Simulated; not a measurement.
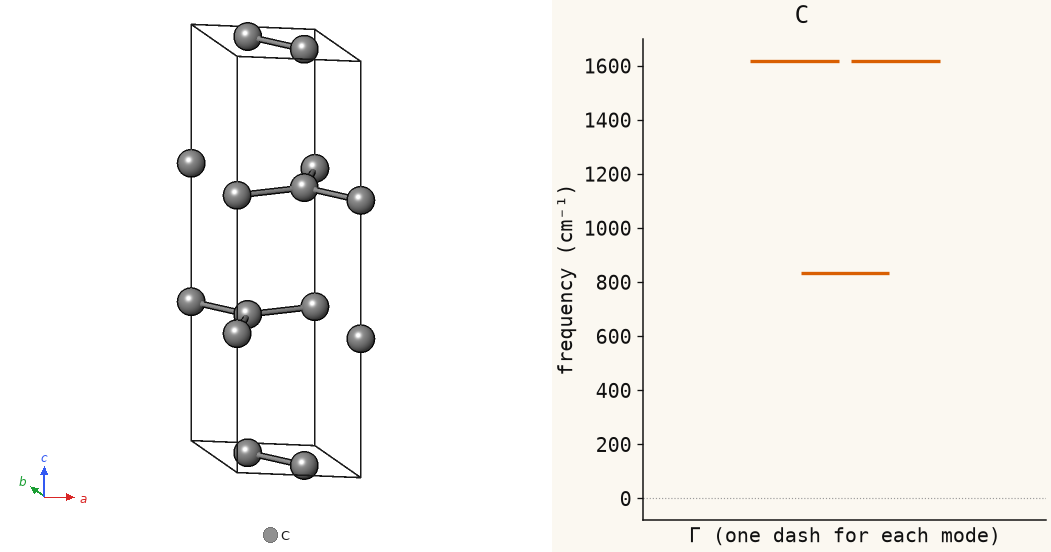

The picture above shows the zone-centre optical phonon frequencies (the three acoustic modes are left out) for C, space group R-3m (No. 166). The conventional cell is drawn beside the plot.

Starting cell:
```yaml
crystal:
  lattice:
    - [2.11113, -1.21888, -0.01200]
    - [2.11113, 1.21888, -0.01200]
    - [-1.39143, 0.00000, 2.82093]
  atoms:
    - { symbol: C, position: [0.83379, 0.83379, 0.00137] }
    - { symbol: C, position: [0.16621, 0.16621, 0.99863] }
```

Method: harmonic phonon frequencies at the zone centre with atoms at rest in the given cell, without the long-range term of polar modes, the three translations left out, imaginary frequencies are negative; plane waves with PAW datasets, Γ-centred k mesh. Level: PBE with D3(BJ), no spin polarisation.

wave cutoff 420 eV; k mesh 18×18×18; occupations fixed; pressure 18 GPa; phonon method linear response.

> Is the structure dynamically stable by these modes?

No frequency is imaginary, so the structure is stable to these displacements (zone-boundary modes weren't tested here).

> What is the highest frequency?

The highest mode lies at 1618.9 cm⁻¹.

Keep in mind: a crossing between the sampled k points may be missed; gap may have closed between mesh points.

Cost: a run of the PBE+D3(BJ) phonon calculation behind this needed 48 s on one thread of Intel Xeon Platinum 8259CL (Skylake/Cascade Lake), with a peak memory of 0.85 GiB. Launch command: `dft run input.yaml --threads 1 --pin off --max-ram 3072MiB --backend cpu --events-out ev --progress --plain --runs-dir out`. The host was shared, so the time is rough. The program was a development build.
